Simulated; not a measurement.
A point defect in ZrSe3. A set of calculations on one system.

Supercell: a = 10.92 Å, b = 12.08 Å, c = 13.17 Å, α = 105.97°, β = 96.85°, γ = 110.35°.

Method: DFT PBE, scalar-relativistic, plane waves, PAW.

Core electrons are frozen (PAW), so the maps are meaningful between the atoms, not at the nuclei.

Part 1: The defect

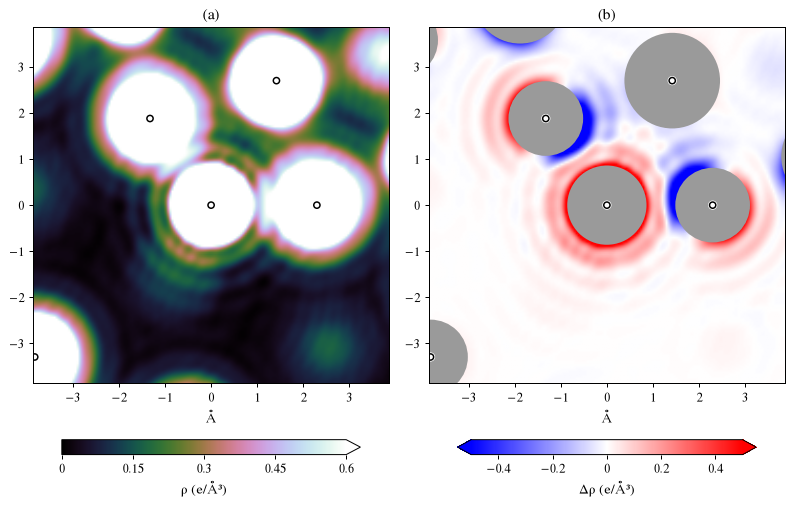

A point defect in ZrSe3, in a 64-site supercell (relaxed): (a) valence pseudo-density and (b) its difference from the perfect crystal, on a plane through the defect site (centre) and two of its neighbours; periodic copies of the defect may show near the edges. Circles mark nuclei; grey discs cover the cores in (b).

Host space group P2_1/m; k mesh 1×1×1 (Γ alone, too coarse to place levels well against the band edges), Gaussian smearing of 0.05 eV; spin-polarised. The defect started at one place with small seeded moments; other sites and spin states weren't tried.

Which defect is it: interstitial Cu, a zirconium vacancy or a selenium vacancy?

Answer. Interstitial Cu: the cell holds an extra atom off the host sites. Counted by group (filled d shells left out), the cell holds 1 valence electron more than the perfect one, and no moment. The electron count is odd, yet no moment remains: both spins share partly filled bands (by smearing, or filled at some k-points only), which isn't shown to be the ground state.

Part 2: States near the Fermi level

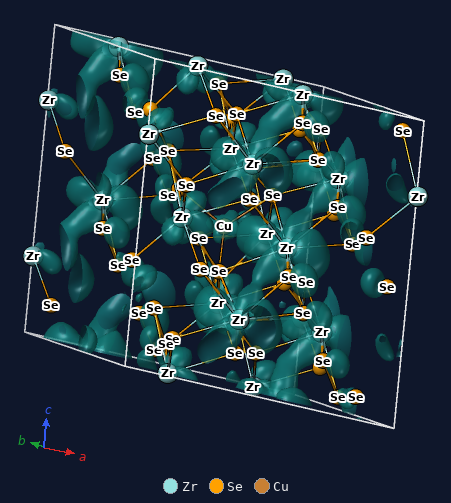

Interstitial Cu in ZrSe3 (64-site supercell, relaxed). Density of the Kohn–Sham states between +0.61 and +0.67 eV from the Fermi level, scaled to one electron: teal surface at 0.002 1/Å³, in the supercell (defect at the centre) seen slightly off an axis.

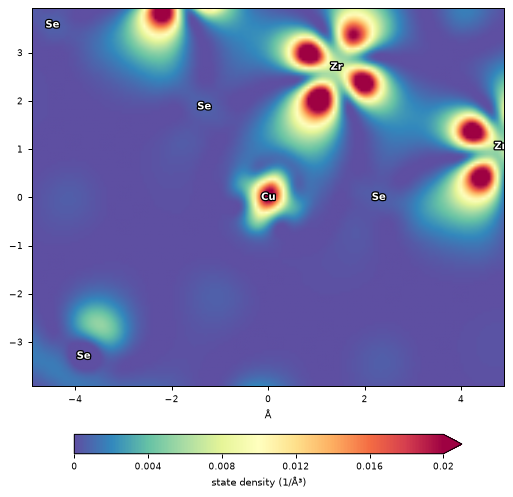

Also shown: a map on a plane through the defect site (centre) and two of its neighbours; periodic copies of the defect may show near the edges.

Is this a localised defect state, and where does it sit?

Answer. The summed density of these states is spread over much of the cell: under 10 % lies on the five atoms within 2.4 Å of the site, out of 65.
- Shares are sums over atomic cells sized by the Bader volumes.
- Projected on a minimal set of atomic orbitals, a measure other than the cells, its character is Zr 4d (65 %) and Se 4p (25 %).
- The window holds 2 spin-orbitals, empty.
- The perfect supercell's gap on this k mesh is 0.4 eV (semilocal functionals narrow gaps, and a coarse mesh can miss the band edges).

Part 3: Changing the charge

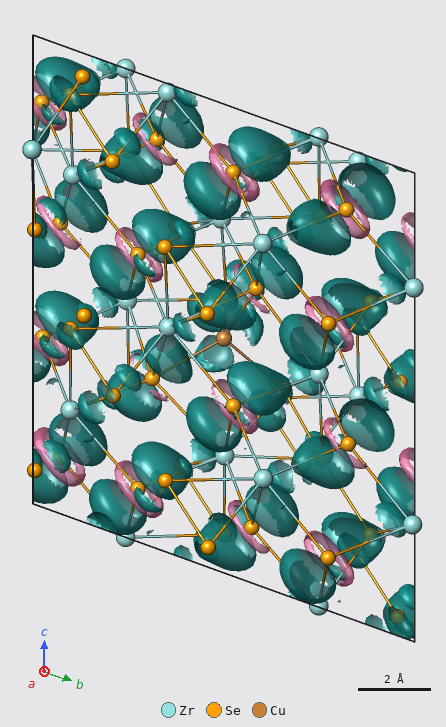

Interstitial Cu in ZrSe3 (64-site supercell, charge +1 at the neutral defect's positions). Change of density from the neutral defect, for each electron removed, positive where density is lost: teal surfaces at +0.002 and pink ones at −0.002 1/Å³, in the supercell (defect at the centre) seen along the a axis (the regions close to the nuclei are left out). Cores are masked to 1.0 Å (Zr), 0.8 Å (Se) and 0.9 Å (Cu).

Host space group P2_1/m; k mesh 1×1×1 (Γ alone, too coarse to place levels well against the band edges), Gaussian smearing of 0.05 eV; spin-polarised; the charge is compensated by a uniform background, with no correction for the cell's size. The Cu atom has relaxed 1.2 Å away from where it was put; distances are from its end position. The defect started at one place with small seeded moments; other sites and spin states weren't tried.

Does the defect hold the charge?

Answer. The map is the change of the whole density, so it holds the host's screening as well as the carrier: under 10 % of it stands above the even share that like atoms far from the site hold, and about 10 % lies on the five atoms within 2.4 Å of the site, out of 65. Shares are sums over atomic cells sized by the Bader volumes. Neither charge state keeps a moment in this calculation; in the one with an odd electron count both spins share partly filled bands, which isn't shown to be the ground state. The neutral cell has no gap at its Fermi level: its highest electrons sit in a partly filled band, so moments needn't be whole; PBE's narrow gaps, its spreading of carriers and the small cell can add to this.

Run times: 5 timed runs behind this (inputs of 64 to 65 atoms) took 12 s to 7.5 min of wall time each (median 3.6 min), on 8 threads of Arm Neoverse V2. Launch command: `dft run input.yaml --threads 8 --pin off --max-ram 16384MiB --backend cpu --events-out ev --progress --plain --runs-dir out`. The machines were shared, and the program was a development build.
